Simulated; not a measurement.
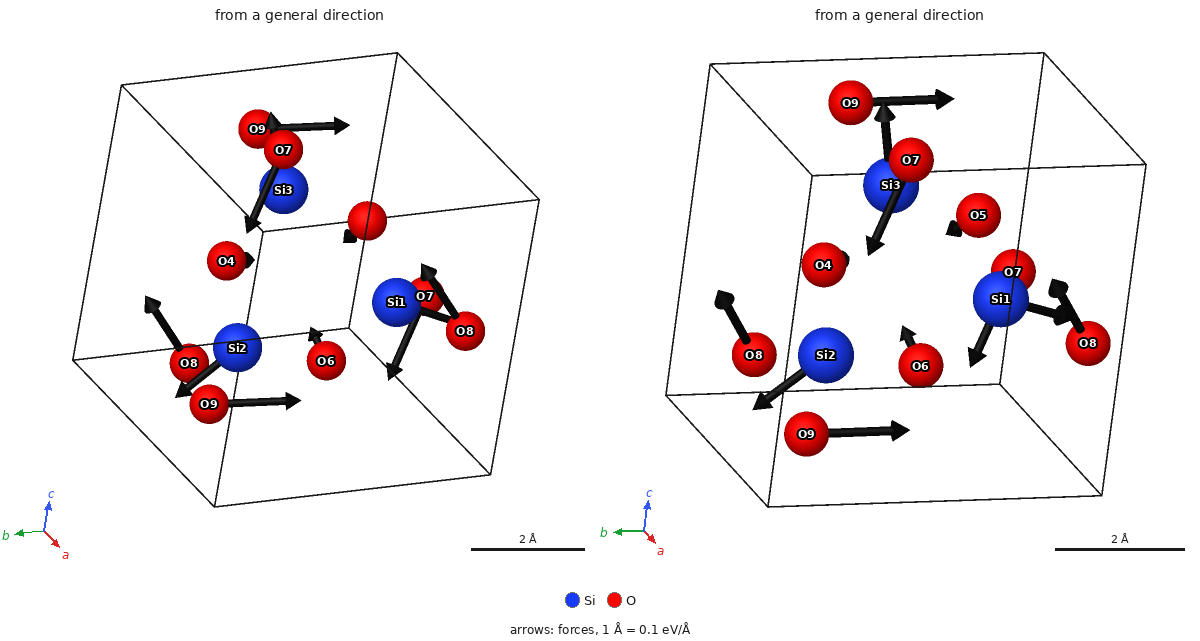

Spheres-only representation of a periodic structure, projected from two general directions. The box is the simulation cell; atoms on or close to its faces, edges and corners are drawn wherever they repeat. The arrows are the computed forces on the atoms.

System: SiO$_{2}$. Electronic-structure method: DFT r2SCAN, scalar-relativistic, plane waves, PAW. Parameters: a basis cut at 500 eV, the zone sampled with 6×6×6 points, Gaussian smearing of 0.05 eV, no spin polarisation.

**Is this an equilibrium geometry?**

No. The atoms still feel forces of up to about 0.13 eV/Å, above a usual threshold of 0.01 to 0.03 eV/Å.

**Which atom is furthest from force balance?**

O7, O8 and O9, about 0.13 eV/Å.

The initial geometry was a structure listed in the Materials Project. The cell was then strained or its atoms displaced on purpose. It was the input of a calculation with the program.

Timing: the r2SCAN single point behind this (9 atoms in its input) took 11 s of wall time on 2 threads of AMD EPYC 9R45 (Zen 5), with a peak memory of 0.7 GiB. The host was shared with other jobs. The program was a development build.
